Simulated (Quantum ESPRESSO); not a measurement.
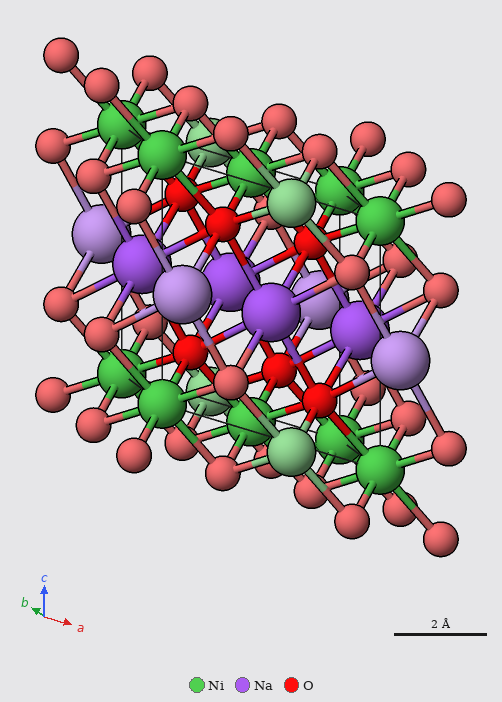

Fig. 1: The structure as given in the input (ball-and-stick view of the cell 2 times as large as that of the calculation, set on its symmetry axes, seen slightly off an axis; neighbours outside the cell are drawn fainter). Near neighbours in the crystal (not all of them lie inside the picture): Ni has 6 O at 1.95 to 2.17 Å; Na has 6 O at 2.29 to 2.34 Å; O has 3 Na at 2.29 to 2.34 Å and 3 Ni at 1.95 to 2.17 Å.

## Electronic-structure run of NaNiO$_{2}$ (part 1 of 2)

The run: band-structure run of NaNiO$_{2}$ (C2/m, 4 atoms in the cell). Method and program: Kohn-Sham DFT of a periodic cell, PBEsol, PseudoDojo 0.4.1 SR PBEsol standard, spin-polarised (Quantum ESPRESSO 7.5).

The structure derives from an entry of the Crystallography Open Database.

Log
```
This program is part of the open-source Quantum ESPRESSO suite
     for quantum simulation of materials; please cite
         "P. Giannozzi et al., J. Phys.:Condens. Matter 21 395502 (2009);
         "P. Giannozzi et al., J. Phys.:Condens. Matter 29 465901 (2017);
         "P. Giannozzi et al., J. Chem. Phys. 152 154105 (2020);
          URL
     in publications or presentations arising from this work. More details at

     Message from routine setup:
     using ibrav=0 with symmetry is DISCOURAGED, use correct ibrav instead

     G-vector sticks info
     --------------------
     sticks:   dense  smooth     PW     G-vecs:    dense   smooth      PW
     Sum         847     847    257                35265    35265    6003

     Using Slab Decomposition

     bravais-lattice index     =            0
     lattice parameter (alat)  =       5.7153  a.u.
     unit-cell volume          =     269.3142 (a.u.)^3
     number of atoms/cell      =            4
     number of atomic types    =            3
     number of electrons       =        39.00
     number of Kohn-Sham states=           31
     kinetic-energy cutoff     =      98.0000  Ry
     charge density cutoff     =     392.0000  Ry
     scf convergence threshold =      8.0E-10
     mixing beta               =       0.3000
     number of iterations used =            8  plain     mixing
     Exchange-correlation= PBESOL
                           (   1   4  10   8   0   0   0)

     celldm(1)=   5.715328  celldm(2)=   0.000000  celldm(3)=   0.000000
     celldm(4)=   0.000000  celldm(5)=   0.000000  celldm(6)=   0.000000

     crystal axes: (cart. coord. in units of alat)
               a(1) = (   0.881160  -0.472818   0.000000 )
               a(2) = (   0.881160   0.472818   0.000000 )
               a(3) = (  -0.647284   0.000000   1.731239 )

     reciprocal axes: (cart. coord. in units 2 pi/alat)
               b(1) = (  0.567434 -1.057490  0.212155 )
               b(2) = (  0.567434  1.057490  0.212155 )
               b(3) = ( -0.000000  0.000000  0.577621 )

     PseudoPot. # 1 for Ni read from file:
     Ni.upf
     Pseudo is Norm-conserving + core correction, Zval = 18.0
     Generated using ONCVPSP code by D. R. Hamann
     Using radial grid of 1356 points,  6 beta functions with:
                l(1) =   0
                l(2) =   0
                l(3) =   1
                l(4) =   1
                l(5) =   2
                l(6) =   2

     PseudoPot. # 2 for Na read from file:
     Na.upf
     Pseudo is Norm-conserving, Zval =  9.0
     Generated using ONCVPSP code by D. R. Hamann
     Using radial grid of 2016 points,  4 beta functions with:
                l(1) =   0
                l(2) =   0
                l(3) =   1
                l(4) =   1

     PseudoPot. # 3 for O  read from file:
     O.upf
     Pseudo is Norm-conserving + core correction, Zval =  6.0
     Generated using ONCVPSP code by D. R. Hamann
     Using radial grid of  936 points,  5 beta functions with:
                l(1) =   0
                l(2) =   0
                l(3) =   1
                l(4) =   1
                l(5) =   2

     atomic species   valence    mass     pseudopotential
     Ni               18.00    58.69340     Ni( 1.00)
     Na                9.00    22.98980     Na( 1.00)
     O                 6.00    15.99900     O ( 1.00)

     Starting magnetic structure
     atomic species   magnetization
     Ni              0.056
     Na              0.000
     O               0.000

      4 Sym. Ops., with inversion, found

   Cartesian axes

     site n.     atom                  positions (alat units)
         1        Ni     tau(   1) = (   0.0000000   0.0000000   0.0000000  )
         2        Na     tau(   2) = (   0.5575183   0.0000000   0.8656197  )
         3        O      tau(   3) = (   1.1397022   0.0000000   0.3549041  )
         4        O      tau(   4) = (  -0.0246656   0.0000000   1.3763353  )

     number of k points=    95  Fermi-Dirac smearing, width (Ry)=  0.0037
                       cart. coord. in units 2pi/alat
        k(    1) = (   0.0000000   0.0000000   0.0000000), wk =   0.0030864
        k(    2) = (   0.0000000   0.0000000   0.1444052), wk =   0.0061728
        k(    3) = (   0.0000000   0.0000000  -0.2888104), wk =   0.0030864
        k(    4) = (   0.0630482   0.1174989   0.0235728), wk =   0.0123457
        k(    5) = (   0.0630482   0.1174989   0.1679780), wk =   0.0123457
        k(    6) = (   0.0630482   0.1174989  -0.2652377), wk =   0.0123457
        k(    7) = (   0.0630482   0.1174989  -0.1208325), wk =   0.0123457
        k(    8) = (   0.1260964   0.2349978   0.0471455), wk =   0.0123457
        k(    9) = (   0.1260964   0.2349978   0.1915507), wk =   0.0123457
        k(   10) = (   0.1260964   0.2349978  -0.2416649), wk =   0.0123457
        k(   11) = (   0.1260964   0.2349978  -0.0972597), wk =   0.0123457
        k(   12) = (   0.1891446   0.3524967   0.0707183), wk =   0.0123457
        k(   13) = (   0.1891446   0.3524967   0.2151235), wk =   0.0123457
        k(   14) = (   0.1891446   0.3524967  -0.2180922), wk =   0.0123457
        k(   15) = (   0.1891446   0.3524967  -0.0736870), wk =   0.0123457
        k(   16) = (   0.2521927   0.4699956   0.0942910), wk =   0.0123457
        k(   17) = (   0.2521927   0.4699956   0.2386962), wk =   0.0123457
        k(   18) = (   0.2521927   0.4699956  -0.1945194), wk =   0.0123457
        k(   19) = (   0.2521927   0.4699956  -0.0501142), wk =   0.0123457
        k(   20) = (   0.1260964   0.0000000   0.0471455), wk =   0.0061728
        k(   21) = (   0.1260964   0.0000000   0.1915507), wk =   0.0061728
        k(   22) = (   0.1260964   0.0000000  -0.2416649), wk =   0.0061728
        k(   23) = (   0.1260964   0.0000000  -0.0972597), wk =   0.0061728
        k(   24) = (   0.1891446   0.1174989   0.0707183), wk =   0.0123457
        k(   25) = (   0.1891446   0.1174989   0.2151235), wk =   0.0123457
        k(   26) = (   0.1891446   0.1174989  -0.2180922), wk =   0.0123457
        k(   27) = (   0.1891446   0.1174989  -0.0736870), wk =   0.0123457
        k(   28) = (   0.2521927   0.2349978   0.0942910), wk =   0.0123457
        k(   29) = (   0.2521927   0.2349978   0.2386962), wk =   0.0123457
        k(   30) = (   0.2521927   0.2349978  -0.1945194), wk =   0.0123457
        k(   31) = (   0.2521927   0.2349978  -0.0501142), wk =   0.0123457
        k(   32) = (   0.3152409   0.3524967   0.1178638), wk =   0.0123457
        k(   33) = (   0.3152409   0.3524967   0.2622690), wk =   0.0123457
        k(   34) = (   0.3152409   0.3524967  -0.1709467), wk =   0.0123457
        k(   35) = (   0.3152409   0.3524967  -0.0265415), wk =   0.0123457
        k(   36) = (  -0.1891446  -0.5874945  -0.0707183), wk =   0.0123457
        k(   37) = (  -0.1891446  -0.5874945   0.0736870), wk =   0.0123457
        k(   38) = (  -0.1891446  -0.5874945  -0.3595287), wk =   0.0123457
        k(   39) = (  -0.1891446  -0.5874945  -0.2151235), wk =   0.0123457
        k(   40) = (  -0.1260964  -0.4699956  -0.0471455), wk =   0.0123457
        k(   41) = (  -0.1260964  -0.4699956   0.0972597), wk =   0.0123457
        k(   42) = (  -0.1260964  -0.4699956  -0.3359559), wk =   0.0123457
        k(   43) = (  -0.1260964  -0.4699956  -0.1915507), wk =   0.0123457
        k(   44) = (  -0.0630482  -0.3524967  -0.0235728), wk =   0.0123457
        k(   45) = (  -0.0630482  -0.3524967   0.1208325), wk =   0.0123457
        k(   46) = (  -0.0630482  -0.3524967  -0.3123832), wk =   0.0123457
        k(   47) = (  -0.0630482  -0.3524967  -0.1679780), wk =   0.0123457
        k(   48) = (  -0.0000000  -0.2349978  -0.0000000), wk =   0.0061728
        k(   49) = (  -0.0000000  -0.2349978   0.1444052), wk =   0.0123457
        k(   50) = (  -0.0000000  -0.2349978  -0.2888104), wk =   0.0061728
        k(   51) = (   0.2521927   0.0000000   0.0942910), wk =   0.0061728
        k(   52) = (   0.2521927   0.0000000   0.2386962), wk =   0.0061728
        k(   53) = (   0.2521927   0.0000000  -0.1945194), wk =   0.0061728
        k(   54) = (   0.2521927   0.0000000  -0.0501142), wk =   0.0061728
        k(   55) = (   0.3152409   0.1174989   0.1178638), wk =   0.0123457
        k(   56) = (   0.3152409   0.1174989   0.2622690), wk =   0.0123457
        k(   57) = (   0.3152409   0.1174989  -0.1709467), wk =   0.0123457
        k(   58) = (   0.3152409   0.1174989  -0.0265415), wk =   0.0123457
        k(   59) = (   0.3782891   0.2349978   0.1414365), wk =   0.0123457
        k(   60) = (   0.3782891   0.2349978   0.2858417), wk =   0.0123457
        k(   61) = (   0.3782891   0.2349978  -0.1473739), wk =   0.0123457
        k(   62) = (   0.3782891   0.2349978  -0.0029687), wk =   0.0123457
        k(   63) = (  -0.1260964  -0.7049933  -0.0471455), wk =   0.0123457
        k(   64) = (  -0.1260964  -0.7049933   0.0972597), wk =   0.0123457
        k(   65) = (  -0.1260964  -0.7049933  -0.3359559), wk =   0.0123457
        k(   66) = (  -0.1260964  -0.7049933  -0.1915507), wk =   0.0123457
        k(   67) = (  -0.0630482  -0.5874945  -0.0235728), wk =   0.0123457
        k(   68) = (  -0.0630482  -0.5874945   0.1208325), wk =   0.0123457
        k(   69) = (  -0.0630482  -0.5874945  -0.3123832), wk =   0.0123457
        k(   70) = (  -0.0630482  -0.5874945  -0.1679780), wk =   0.0123457
        k(   71) = (   0.0000000  -0.4699956   0.0000000), wk =   0.0061728
        k(   72) = (   0.0000000  -0.4699956   0.1444052), wk =   0.0123457
        k(   73) = (   0.0000000  -0.4699956  -0.2888104), wk =   0.0061728
        k(   74) = (   0.3782891   0.0000000   0.1414365), wk =   0.0061728
        k(   75) = (   0.3782891   0.0000000   0.2858417), wk =   0.0061728
        k(   76) = (   0.3782891   0.0000000  -0.1473739), wk =   0.0061728
        k(   77) = (   0.3782891   0.0000000  -0.0029687), wk =   0.0061728
        k(   78) = (   0.4413373   0.1174989   0.1650093), wk =   0.0123457
        k(   79) = (   0.4413373   0.1174989   0.3094145), wk =   0.0123457
        k(   80) = (   0.4413373   0.1174989  -0.1238012), wk =   0.0123457
        k(   81) = (   0.4413373   0.1174989   0.0206040), wk =   0.0123457
        k(   82) = (  -0.0630482  -0.8224922  -0.0235728), wk =   0.0123457
        k(   83) = (  -0.0630482  -0.8224922   0.1208325), wk =   0.0123457
        k(   84) = (  -0.0630482  -0.8224922  -0.3123832), wk =   0.0123457
        k(   85) = (  -0.0630482  -0.8224922  -0.1679780), wk =   0.0123457
        k(   86) = (  -0.0000000  -0.7049933  -0.0000000), wk =   0.0061728
        k(   87) = (  -0.0000000  -0.7049933   0.1444052), wk =   0.0123457
        k(   88) = (  -0.0000000  -0.7049933  -0.2888104), wk =   0.0061728
        k(   89) = (   0.5043855   0.0000000   0.1885820), wk =   0.0061728
        k(   90) = (   0.5043855   0.0000000   0.3329872), wk =   0.0061728
        k(   91) = (   0.5043855   0.0000000  -0.1002284), wk =   0.0061728
        k(   92) = (   0.5043855   0.0000000   0.0441768), wk =   0.0061728
        k(   93) = (   0.0000000  -0.9399911   0.0000000), wk =   0.0061728
        k(   94) = (   0.0000000  -0.9399911   0.1444052), wk =   0.0123457
        k(   95) = (  -0.0000000  -0.9399911  -0.2888104), wk =   0.0061728

     Dense  grid:    35265 G-vectors     FFT dimensions: (  40,  40,  72)

     Generating pointlists ...
     new r_m :   0.2662 (alat units)  1.5212 (a.u.) for type    1
     new r_m :   0.3125 (alat units)  1.7858 (a.u.) for type    2
     new r_m :   0.2662 (alat units)  1.5212 (a.u.) for type    3

     Initial potential from superposition of free atoms

     starting charge      38.9934, renormalised to      39.0000
     Starting wfcs are   23 randomized atomic wfcs +    8 random wfcs

     Self-consistent Calculation

     iteration #  1     ecut=    98.00 Ry     beta= 0.30
     Davidson diagonalization with overlap
     ethr =  1.00E-02,  avg # of iterations =  4.6

     total energy              =    -492.32678070 Ry
     estimated scf accuracy    <       0.78535607 Ry

     total magnetization       =     1.00 Bohr mag/cell
     absolute magnetization    =     1.01 Bohr mag/cell

     iteration #  2     ecut=    98.00 Ry     beta= 0.30
     Davidson diagonalization with overlap
     ethr =  2.01E-03,  avg # of iterations =  1.7

     total energy              =    -492.40956299 Ry
     estimated scf accuracy    <       0.71466516 Ry

     total magnetization       =     0.79 Bohr mag/cell
     absolute magnetization    =     0.79 Bohr mag/cell

     iteration #  3     ecut=    98.00 Ry     beta= 0.30
     Davidson diagonalization with overlap
     ethr =  1.83E-03,  avg # of iterations =  1.0

     total energy              =    -492.50495742 Ry
     estimated scf accuracy    <       0.06052469 Ry

     total magnetization       =     1.00 Bohr mag/cell
     absolute magnetization    =     1.00 Bohr mag/cell

     iteration #  4     ecut=    98.00 Ry     beta= 0.30
     Davidson diagonalization with overlap
     ethr =  1.55E-04,  avg # of iterations =  1.2

     total energy              =    -492.50968046 Ry
     estimated scf accuracy    <       0.00862627 Ry

     total magnetization       =     1.00 Bohr mag/cell
     absolute magnetization    =     1.01 Bohr mag/cell

     iteration #  5     ecut=    98.00 Ry     beta= 0.30
     Davidson diagonalization with overlap
     ethr =  2.21E-05,  avg # of iterations =  1.6

     total energy              =    -492.51018694 Ry
     estimated scf accuracy    <       0.00059242 Ry

     total magnetization       =     1.00 Bohr mag/cell
     absolute magnetization    =     1.02 Bohr mag/cell

     iteration #  6     ecut=    98.00 Ry     beta= 0.30
     Davidson diagonalization with overlap
     ethr =  1.52E-06,  avg # of iterations =  3.1
```

Cost: the PBEsol band structure behind this (4 atoms in its input) took 7.3 min (wall time) on one thread of Intel Xeon Platinum 8581C (Emerald Rapids). The host was shared, so the time is rough.
